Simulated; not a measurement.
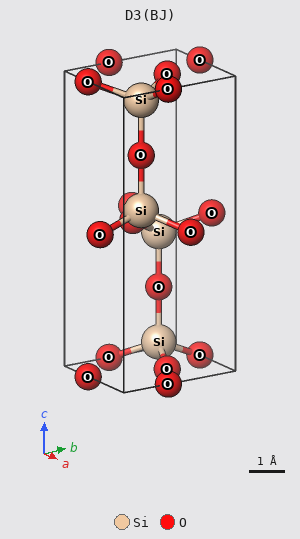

A crystal of SiO$_{2}$ (set up in P6_322), relaxed (cell and atoms) with several dispersion corrections. The picture shows the result with D3(BJ). The picture is a ball-and-stick view of the cell of the calculation, seen slightly off an axis.

Computed with an electronic-structure code: PBEsol, built-in PAW. (plane-wave cutoff 420 eV; k-point mesh 6 × 6 × 3; occupations fermi-dirac; smearing width 0.05 eV; no spin polarisation; cell and atoms relaxed; force threshold 0.01 eV/Å)

```
dispersion correction  volume (Å³/atom)  a (Å)  c (Å)
               D3(BJ)            15.395  4.985  8.586
                   D4            15.679  5.029  8.589
                 none            15.897  5.063  8.593
           D3(BJ)-ATM                 ?      ?      ?
```

**Fill in the missing row.**

With D3(BJ)-ATM the volume falls between D3(BJ) (15.395) and D4 (15.679). The calculation gives 15.443 Å³/atom (a = 4.992 Å, c = 8.587 Å). In order of volume: D3(BJ) < D3(BJ)-ATM < D4 < none; the spread is 3.3 %.

Whether another phase lies lower wasn't checked.

Run times: 4 timed runs behind this (inputs of 12 atoms) took 20 to 32 s of wall time each, on 4 threads of Arm Neoverse V2. Among them: PBEsol cell relaxation, 20 s; PBEsol+D3(BJ) cell relaxation, 30 s. The times give a sense of scale, and aren't a controlled comparison. The hosts were shared, so the times are rough. The program was a development build.
